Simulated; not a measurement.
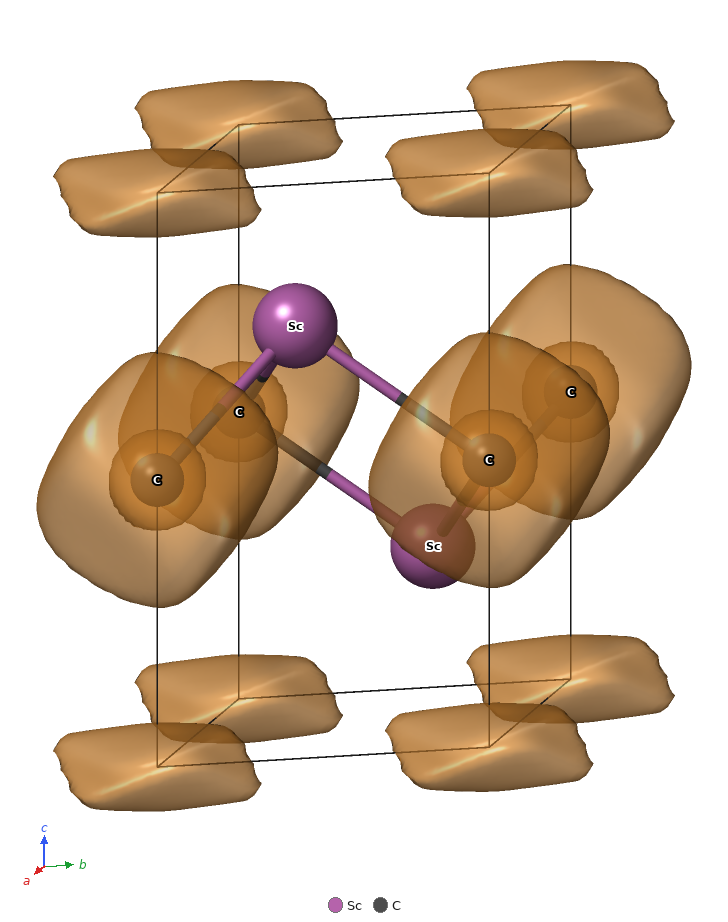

Figure. Sc₂C. Isosurface of the ELF at 0.65 (orange), seen slightly off an axis. Core shells and regions of very low density are left out. Sticks mark near contacts.

Space group P-3m1; a structure from a database of computed crystals, not necessarily the ambient phase; not relaxed (largest force 0.4 eV/Å).

These are results of Kohn-Sham DFT of a periodic cell, r2SCAN0 form with a typed share of exact exchange, built-in PAW, not measurements.

In a PAW calculation such maps are meaningful between the atoms, not at the nuclei.

Q: Describe the localisation domains.

A: The ELF exceeds this value in one region wrapped around C (its valence shell) and one pocket between the atoms, centred on no nucleus (multi-centre or interstitial), counted in one cell of 3 atoms. Regions shared between cells count once. Along the contacts the grid gives the following. Sc–C (2.28 Å): the ELF peaks at about 0.80 in the valence shell of C, 0.7 Å from its nucleus, and is about 0.25 at the midpoint.

Q: Metal or insulator at this level of theory?

A: It has no gap at the Fermi level at this level of theory.

The run behind this (3 atoms in its input) needed 23 s of wall time on 2 threads of Arm Neoverse V1, with a peak memory of 1.1 GiB. Command: `dft run input.yaml --threads 2 --pin off --max-ram 5632MiB --backend cpu --events-out ev --progress --plain --runs-dir out`. The host was shared with other jobs. The program was a development build.
